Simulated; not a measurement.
## AlGaAs2: a changed input and its effect

System: AlGaAs2 (Pc, 8 atoms in the cell).
Method of run 1: DFT PBEsol, scalar-relativistic, plane waves, PAW, PAW set soft_1, no spin polarisation.

The structure derives from a Materials Project entry. Text and figures count atoms from 1; the logs count them from 0 in places.

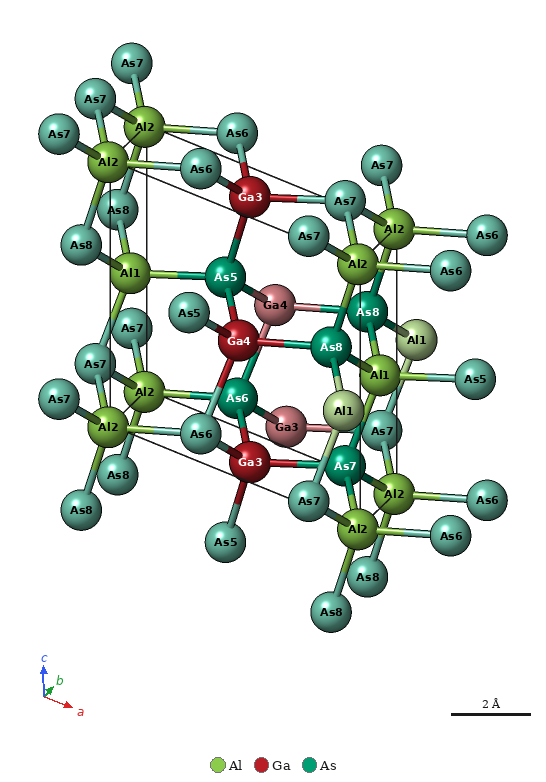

**Figure 1.** The structure as given in the input (ball-and-stick view of the cell of the calculation, set on other vectors, seen slightly off an axis; neighbours outside the cell are drawn fainter; atoms are numbered from 1 in the order of the input). An atom can appear more than once, as a periodic image. Near neighbours in the periodic cell (some may lie outside the picture): Al has 4 As at 2.44 to 2.49 Å; Ga has 4 As at 2.43 to 2.56 Å; As has 1 Al at 2.46 Å and 3 Ga at 2.43 to 2.56 Å; As has 3 Al at 2.44 to 2.49 Å and 1 Ga at 2.46 Å.

### The input, run 1
```yaml
crystal:
  lattice:
    - [2.0043598368, -3.471653074, 0.0]
    - [2.0043598368, 1.1572176913, 6.5436546948]
    - [-6.0130795104, -3.471653074, 0.0]
  atoms:
    - { symbol: Al, position: [0.4463247106, 0.9992932608, 0.4997644203] }
    - { symbol: Al, position: [0.0536752894, 0.9992932608, 0.9997644203] }
    - { symbol: Ga, position: [0.5955916181, 0.500389808, 0.000129936] }
    - { symbol: Ga, position: [0.9044083819, 0.500389808, 0.500129936] }
    - { symbol: As, position: [0.4114129905, 0.3749921267, 0.6249973756] }
    - { symbol: As, position: [0.0885870095, 0.3749921267, 0.1249973756] }
    - { symbol: As, position: [0.5561089564, 0.8753278045, 0.1251092682] }
    - { symbol: As, position: [-0.0561089564, 0.8753278045, 0.6251092682] }
basis:
  ecutwfc: 420
kpoints:
  mp_grid: { grid: [8, 4, 4] }
hamiltonian:
  xc: pbesol
  pseudopotentials: { kind: paw, paw: { folder: soft_1 } }
scf:
  occupations: { method: gaussian, width: 0.05 }
output:
  forces: true
  stress: true
  eigenvalues: true
```

Launched with:
```bash
dft run input.yaml --threads 2 --pin off --max-ram 4096MiB --backend cpu --events-out ev --progress --plain --runs-dir out
```

Hardware: 2 threads of Arm Neoverse V2, 24 GiB of memory available, shared host.

### Output, shortened to warnings, some set-up lines, iterations and results (run 1)
```
Warning: [file] the record states the generating functional pbe (its physics header spells it `PBE`), which answers neither for hamiltonian.xc's functional nor for the pbesol family's — results may be inconsistent (PPs are generated against a specific XC)
Warning: [file] the record states the generating functional pbe (its physics header spells it `PBE`), which answers neither for hamiltonian.xc's functional nor for the pbesol family's — results may be inconsistent (PPs are generated against a specific XC)
Warning: [file] the record states the generating functional pbe (its physics header spells it `PBE`), which answers neither for hamiltonian.xc's functional nor for the pbesol family's — results may be inconsistent (PPs are generated against a specific XC)
Basis set: ecut = 420 eV, 3559 PW (Γ), exchange–correlation on 54×96×96 points (8 copies of the dense FFT grid, shifted against one another)
Symmetry: 2 space group operations
k-points: 50 of 128 (time reversal used)
Initial density: superposition of atomic densities (chi_scale 0.1, normalization cell, long waves kept (reshape's long-wave potential 0.04 eV rms))
[...]
SCF iter   1: F=—  HF=-27790.792869 eV  |F-HF|=—  |Δ(HF+E_count)|=         —  Δρ=4.08e-2  dr2=2.14e0  ethr=3.10e-3  ⟨swp⟩=6.9  Hψ=10893  notcnv=0  defer=6
SCF iter   2: F=—  HF=-27790.412723 eV  |F-HF|=—  |Δ(HF+E_count)|=   3.80e-1  Δρ=2.19e-2  dr2=6.86e-1  ethr=2.33e-3  ⟨swp⟩=2.0  Hψ=3542  notcnv=0  defer=208
SCF iter   3: F=—  HF=-27790.243225 eV  |F-HF|=—  |Δ(HF+E_count)|=   1.69e-1  Δρ=3.75e-3  dr2=2.66e-2  ethr=7.46e-4  ⟨swp⟩=2.0  Hψ=4184  notcnv=0  defer=208
SCF iter   4: F=—  HF=-27790.219928 eV  |F-HF|=—  |Δ(HF+E_count)|=   2.33e-2  Δρ=1.82e-3  dr2=4.70e-3  ethr=2.89e-5  ⟨swp⟩=2.0  Hψ=4684  notcnv=0  defer=158
SCF iter   5: F=—  HF=-27790.222593 eV  |F-HF|=—  |Δ(HF+E_count)|=   2.67e-3  Δρ=3.99e-4  dr2=3.48e-4  ethr=5.11e-6  ⟨swp⟩=2.0  Hψ=3890  notcnv=0  defer=158
SCF iter   6: F=—  HF=-27790.222698 eV  |F-HF|=—  |Δ(HF+E_count)|=   1.05e-4  Δρ=1.60e-4  dr2=5.32e-5  ethr=3.78e-7  ⟨swp⟩=2.0  Hψ=4891  notcnv=0  defer=158
SCF iter   7: F=—  HF=-27790.222712 eV  |F-HF|=—  |Δ(HF+E_count)|=   1.40e-5  Δρ=5.54e-5  dr2=4.10e-6  ethr=5.78e-8  ⟨swp⟩=2.0  Hψ=4506  notcnv=0  defer=158
SCF iter   8: F=—  HF=-27790.222718 eV  |F-HF|=—  |Δ(HF+E_count)|=   5.21e-6  Δρ=1.22e-5  dr2=2.73e-7  ethr=4.46e-9  ⟨swp⟩=2.0  Hψ=3895  notcnv=0  defer=158
SCF iter   9: F=-27790.222718 eV  HF=-27790.222718 eV  |F-HF|=7.72e-8  |Δ(HF+E_count)|=   1.92e-7  Δρ=3.43e-6  dr2=2.98e-8  ethr=1.09e-10  ⟨swp⟩=10.9  Hψ=12807  notcnv=0
SCF 1 converged in 9 iterations: F = -27790.222718 eV  dr2 = 2.98e-8
SCF converged after 9 iterations
Free energy (F): -27790.222718 eV
Harris-Foulkes:  -27790.222718 eV  (|F-HF|=7.72e-8)
Internal energy: -27790.222718 eV  (E = F + TS)
E sigma→0 (E₀):  -27790.222718 eV
Fermi energy:    7.285630 eV
--- Per-component energies (eV) ---
  E_band       = -1212.065159
  E_kinetic    = 658.960969
  E_local      = -12744.854434  (includes V_loc(G=0)·N_el)
  E_nonlocal   = -1732.356806
  E_hartree    = 7171.968525
  E_xc         = -479.504698
  E_vxc        = -464.605780  (∫ρ·V_xc dr)
  E_paw        = -12701.675881  (= ΣΔE_a)
  E_vpaw       = -1273.136033  (= ΣTr[D̂ρ^β])
  E_aug_tail   = -0.000468  (compensation charges beyond the density's cutoff)
  E_ewald      = -7968.389882
  E_core_change = 5.629957  (= ΣΔE_core)
  E_smearing   = -0.000000  (= −TS)
  E_closure    = 0.000000  (closes the sum)
  Σ components = -27790.222718   (vs F -27790.222718, Δ=0.00e0)
--- Forces (eV/Å), atoms counted from 1 ---
  atom   1  Al     0.21155681     0.02209039    -0.03814134
  atom   2  Al     0.12490925     0.17216838    -0.03814134
  atom   3  Ga     0.11692989     0.57547723    -0.04305421
  atom   4  Ga     0.55684284    -0.18647436    -0.04305421
  atom   5  As    -0.12310420    -0.61981042     0.04533611
  atom   6  As    -0.59832367     0.20329384     0.04533611
  atom   7  As    -0.28039830     0.15217291     0.03586656
  atom   8  As    -0.00841355    -0.31891851     0.03586656
  max |Σ_I F_I| component: 1.42e-5 eV/Å
--- Stress (GPa, compression-positive) ---
       -1.337994      -0.300959       0.770267
       -0.300959      -0.990477       0.444714
        0.770268       0.444714      -0.323096
  P = ⅓ Tr σ = -0.8839 GPa (-8.839 kbar)
```

The input of run 2 differs as follows (lines with − go, lines with + come):
```diff
-basis:
-  ecutwfc: 420
+  dispersion: d4
+accuracy: high
```

Predict how the results change.

The total energies belong to different models, so their difference says nothing on which is more stable or more accurate. The pressure goes from −0.88 to −2.29 GPa. The SCF takes 12 iterations against 9.

### Output, shortened to warnings, some set-up lines, iterations and results (run 2)
```
Warning: [file] the record states the generating functional pbe (its physics header spells it `PBE`), which answers neither for hamiltonian.xc's functional nor for the pbesol family's — results may be inconsistent (PPs are generated against a specific XC)
Warning: [file] the record states the generating functional pbe (its physics header spells it `PBE`), which answers neither for hamiltonian.xc's functional nor for the pbesol family's — results may be inconsistent (PPs are generated against a specific XC)
Warning: [file] the record states the generating functional pbe (its physics header spells it `PBE`), which answers neither for hamiltonian.xc's functional nor for the pbesol family's — results may be inconsistent (PPs are generated against a specific XC)
Basis set: ecut = 420 eV, 3559 PW (Γ), exchange–correlation on 64×108×108 points (8 copies of the dense FFT grid, shifted against one another)
Symmetry: 2 space group operations
k-points: 50 of 128 (time reversal used)
Initial density: superposition of atomic densities (chi_scale 0.1, normalization cell, long waves kept (reshape's long-wave potential 0.04 eV rms))
[...]
SCF iter   1: F=—  HF=-27792.511756 eV  |F-HF|=—  |Δ(HF+E_count)|=         —  Δρ=4.08e-2  dr2=2.14e0  ethr=3.10e-3  ⟨swp⟩=6.9  Hψ=10879  notcnv=0  defer=6
SCF iter   2: F=—  HF=-27792.131643 eV  |F-HF|=—  |Δ(HF+E_count)|=   3.80e-1  Δρ=2.19e-2  dr2=6.86e-1  ethr=2.33e-3  ⟨swp⟩=2.0  Hψ=3542  notcnv=0  defer=208
SCF iter   3: F=—  HF=-27791.962373 eV  |F-HF|=—  |Δ(HF+E_count)|=   1.69e-1  Δρ=3.76e-3  dr2=2.67e-2  ethr=7.46e-4  ⟨swp⟩=2.0  Hψ=4184  notcnv=0  defer=208
SCF iter   4: F=—  HF=-27791.938830 eV  |F-HF|=—  |Δ(HF+E_count)|=   2.35e-2  Δρ=1.82e-3  dr2=4.70e-3  ethr=2.91e-5  ⟨swp⟩=2.0  Hψ=4684  notcnv=0  defer=158
SCF iter   5: F=—  HF=-27791.941508 eV  |F-HF|=—  |Δ(HF+E_count)|=   2.68e-3  Δρ=3.99e-4  dr2=3.47e-4  ethr=5.11e-6  ⟨swp⟩=2.0  Hψ=3891  notcnv=0  defer=158
SCF iter   6: F=—  HF=-27791.941610 eV  |F-HF|=—  |Δ(HF+E_count)|=   1.02e-4  Δρ=1.61e-4  dr2=5.38e-5  ethr=3.77e-7  ⟨swp⟩=2.0  Hψ=4891  notcnv=0  defer=158
SCF iter   7: F=—  HF=-27791.941625 eV  |F-HF|=—  |Δ(HF+E_count)|=   1.53e-5  Δρ=5.57e-5  dr2=4.12e-6  ethr=5.85e-8  ⟨swp⟩=2.0  Hψ=4506  notcnv=0  defer=158
SCF iter   8: F=—  HF=-27791.941630 eV  |F-HF|=—  |Δ(HF+E_count)|=   5.22e-6  Δρ=1.23e-5  dr2=2.77e-7  ethr=4.48e-9  ⟨swp⟩=2.0  Hψ=3895  notcnv=0  defer=158
SCF iter   9: F=-27791.941631 eV  HF=-27791.941631 eV  |F-HF|=7.92e-8  |Δ(HF+E_count)|=   1.93e-7  Δρ=3.46e-6  dr2=3.05e-8  ethr=1.09e-10  ⟨swp⟩=10.9  Hψ=12829  notcnv=0
SCF iter  10: F=—  HF=-27791.941631 eV  |F-HF|=—  |Δ(HF+E_count)|=   2.86e-8  Δρ=1.42e-6  dr2=3.55e-9  ethr=3.31e-11  ⟨swp⟩=2.0  Hψ=4892  notcnv=0
SCF iter  11: F=—  HF=-27791.941631 eV  |F-HF|=—  |Δ(HF+E_count)|=   2.40e-9  Δρ=4.78e-7  dr2=7.29e-10  ethr=3.86e-12  ⟨swp⟩=2.0  Hψ=4892  notcnv=0
SCF iter  12: F=-27791.941631 eV  HF=-27791.941631 eV  |F-HF|=2.55e-11  |Δ(HF+E_count)|=  4.07e-10  Δρ=1.78e-7  dr2=7.13e-11  ethr=1.00e-12  ⟨swp⟩=3.0  Hψ=11259  notcnv=0
SCF 1 converged in 12 iterations: F = -27791.941631 eV  dr2 = 7.13e-11
SCF converged after 12 iterations
Free energy (F): -27791.941631 eV
Harris-Foulkes:  -27791.941631 eV  (|F-HF|=2.55e-11)
Internal energy: -27791.941631 eV  (E = F + TS)
E sigma→0 (E₀):  -27791.941631 eV
Fermi energy:    7.285681 eV
--- Per-component energies (eV) ---
  E_band       = -1212.054109
  E_kinetic    = 658.961095
  E_local      = -12744.847011  (includes V_loc(G=0)·N_el)
  E_nonlocal   = -1732.353349
  E_hartree    = 7171.960627
  E_xc         = -479.504779
  E_vxc        = -464.605903  (∫ρ·V_xc dr)
  E_paw        = -12701.678907  (= ΣΔE_a)
  E_vpaw       = -1273.130182  (= ΣTr[D̂ρ^β])
  E_aug_tail   = -0.000468  (compensation charges beyond the density's cutoff)
  E_ewald      = -7968.389882
  E_disp       = -1.718913  (pairwise vdW)
  E_core_change = 5.629957  (= ΣΔE_core)
  E_smearing   = -0.000000  (= −TS)
  E_closure    = -0.000000  (closes the sum)
  Σ components = -27791.941631   (vs F -27791.941631, Δ=0.00e0)
--- Forces (eV/Å), atoms counted from 1 ---
  atom   1  Al     0.21191224     0.02128078    -0.03802383
  atom   2  Al     0.12438581     0.17288099    -0.03802383
  atom   3  Ga     0.11641634     0.57582805    -0.04305826
  atom   4  Ga     0.55688989    -0.18709452    -0.04305826
  atom   5  As    -0.12231870    -0.62059405     0.04428033
  atom   6  As    -0.59860956     0.20436592     0.04428033
  atom   7  As    -0.28034404     0.15223527     0.03680192
  atom   8  As    -0.00833241    -0.31890270     0.03680192
  max |Σ_I F_I| component: 4.45e-7 eV/Å
--- Stress (GPa, compression-positive) ---
       -2.750685      -0.300007       0.767869
       -0.300007      -2.404266       0.443329
        0.767870       0.443330      -1.730032
  P = ⅓ Tr σ = -2.2950 GPa (-22.950 kbar)
```

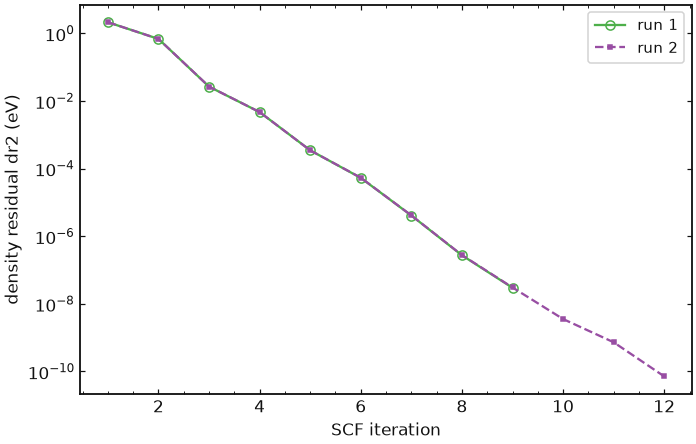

**Figure 2.** Convergence of the two runs: density residual dr2 against the SCF iteration. Run 1 takes 9 iterations in all, and run 2 takes 12.

### The two runs side by side

| quantity | run 1 | run 2 |
| --- | --- | --- |
| outcome | converged | converged |
| free energy per atom (eV) | −3473.7778 | −3473.9927 |
| gap on the mesh (eV) | 0.38 | 0.38 |
| pressure (GPa) | −0.88 | −2.29 |
| largest force (eV/Å) | 0.634 | 0.634 |
| SCF iterations | 9 | 12 |
| irreducible k-points | 50 | 50 |
| plane waves at Γ | 3559 | 3559 |
| wall time (shared host) | 24 s | 28 s |

For both runs: Warnings: the PAW datasets were made with another functional.
